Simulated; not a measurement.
# A point defect in SiO2: what the electrons do

Supercell: a = 10.22 Å, b = 7.96 Å, c = 9.91 Å, α = 90.00°, β = 90.00°, γ = 90.00°.

Method: DFT PBE, scalar-relativistic, plane waves, PAW.

Core electrons are frozen (PAW), so the maps are meaningful between the atoms, not at the nuclei.

## 1. The defect

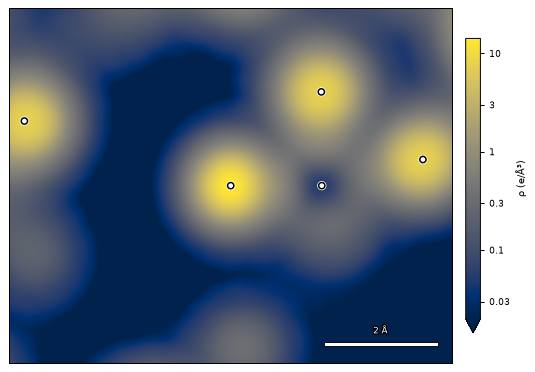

A point defect in SiO2, in a 48-site supercell (relaxed): valence pseudo-density, on a plane through the defect site (centre) and two of its neighbours; periodic copies of the defect may show near the edges. Circles mark nuclei.

Host space group Ima2; k mesh 1×2×1, Gaussian smearing of 0.05 eV; spin-polarised. The whole host distorts in the relaxation (its database cell isn't a minimum at this level), so more than the defect changes. Periodic copies of the defect are only 8.0 Å apart, so its states may overlap. The defect started at one place with small seeded moments; other sites and spin states weren't tried.

Q: Which defect is it: an oxygen vacancy, a silicon vacancy or interstitial F?

A: Interstitial F: the cell holds an extra atom off the host sites. Counted by group (filled d shells left out), the cell holds 7 valence electrons more than the perfect one.

## 2. Spin

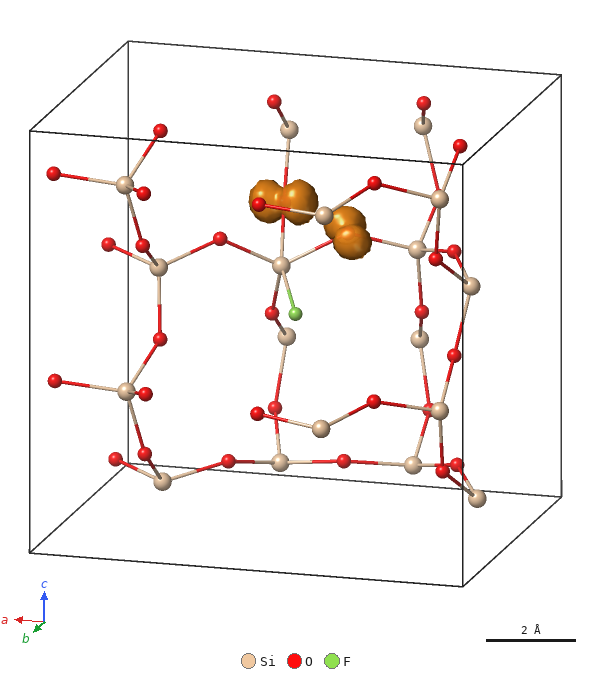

Interstitial F in SiO2 (48-site supercell, relaxed). Spin density (up less down): orange surfaces at +0.15, none at −0.15 e/Å³, in the supercell (defect at the centre) seen at an oblique angle.

Q: What does the spin density show?

A: The supercell carries 1.0 μB.
- The unpaired spin sits mostly on a few atoms away from the site: under 10 % lies on the two atoms within 2.0 Å of the site, out of 49. The largest shares are on one O atom 3.5 Å from the site (50 %) and one O atom 2.4 Å from the site (30 %).
- Shares are sums over atomic cells sized by the Bader volumes.

## 3. States near the Fermi level

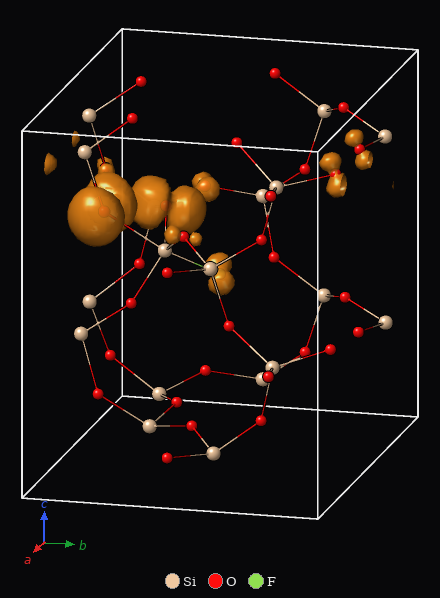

Interstitial F in SiO2 (48-site supercell, relaxed). Density of the Kohn–Sham states between +0.34 and +0.40 eV from the Fermi level (set midway between the highest filled and lowest empty level), scaled to one electron: orange surface at 0.03 1/Å³, in the supercell (defect at the centre) seen slightly off an axis.

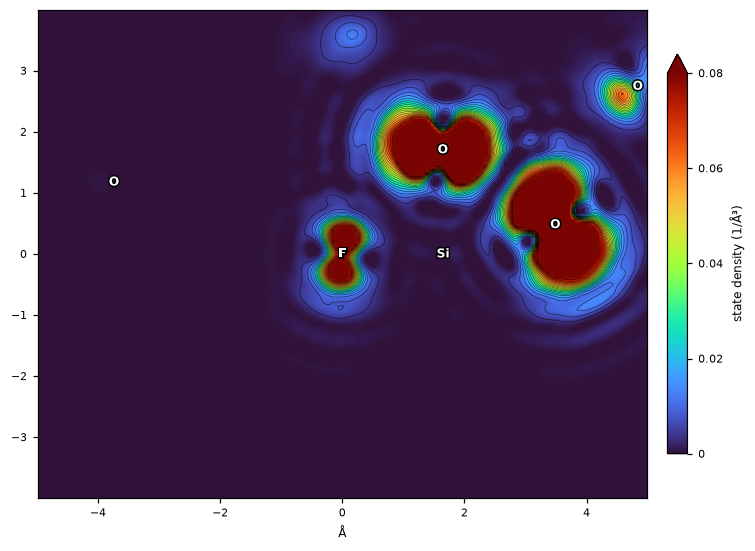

Also shown: a map on a plane through the defect site (centre) and two of its neighbours; periodic copies of the defect may show near the edges.

Q: Describe this state.

A: The state sits mostly on a few atoms away from the site: under 10 % lies on the two atoms within 2.0 Å of the site, out of 49. The largest shares are on one O atom 3.5 Å from the site (45 %) and one O atom 2.4 Å from the site (30 %).
Shares are sums over atomic cells sized by the Bader volumes.
Projected on a minimal set of atomic orbitals, a measure other than the cells, its character is O 2p (95 %).
The window holds 1 spin-orbital, empty, all of one spin.
The perfect supercell's gap on this k mesh is 5.7 eV (semilocal functionals narrow gaps, and a coarse mesh can miss the band edges).

## 4. Changing the charge

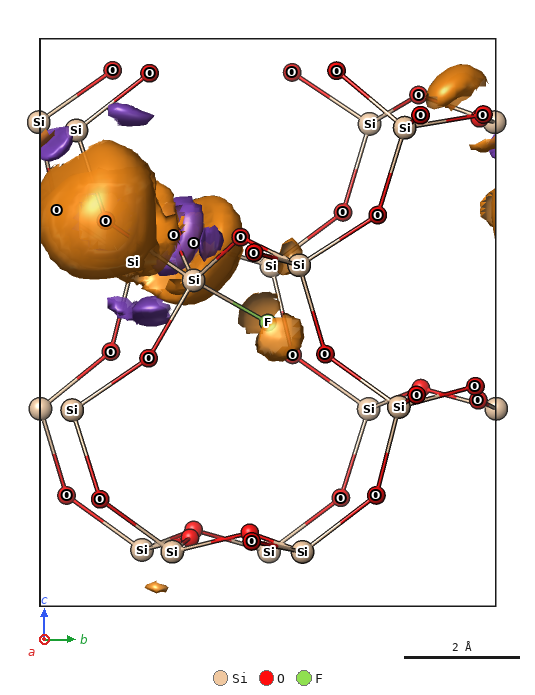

Interstitial F in SiO2 (48-site supercell, charge −1 at the neutral defect's positions). Change of density from the neutral defect, for each electron added, positive where density is gained: orange surfaces at +0.015 and purple ones at −0.015 1/Å³, in the supercell (defect at the centre) seen along the a axis (the regions close to the nuclei are left out). Cores are masked to 0.8 Å (Si), 0.6 Å (O) and 0.6 Å (F).

Host space group Ima2; k mesh 1×2×1, Gaussian smearing of 0.05 eV; spin-polarised; the charge is compensated by a uniform background, with no correction for the cell's size. The whole host distorts in the relaxation (its database cell isn't a minimum at this level), so more than the defect changes. The F atom has relaxed 1.2 Å away from where it was put; distances are from its end position. Periodic copies of the defect are only 8.0 Å apart, so its states may overlap. The defect started at one place with small seeded moments; other sites and spin states weren't tried.

Q: Where does the charge come from or go?

A: The map is the change of the whole density, so it holds the host's screening as well as the carrier: about 45 % of it stands above the even share that like atoms far from the site hold, and under 10 % lies on the two atoms within 2.0 Å of the site, out of 49. The largest shares are on one O atom 3.5 Å from the site (30 %), one O atom 2.4 Å from the site (20 %) and the F atom at the site (under 10 %). Shares are sums over atomic cells sized by the Bader volumes. The moment goes from 1.0 to 0.0 μB. The moment changes by about one μB, so the electron added is of one spin; this alone doesn't say whether it belongs to the defect or to a host band.

Time and hardware: 5 timed runs behind this (inputs of 48 to 49 atoms) took 8.7 s to 7.9 min of wall time each (median 4 min), on 4 threads of Arm Neoverse N1. Launch command: `dft run input.yaml --threads 4 --pin off --max-ram 10240MiB --backend cpu --events-out ev --progress --plain --runs-dir out`. The machines were shared, and the program was a development build.
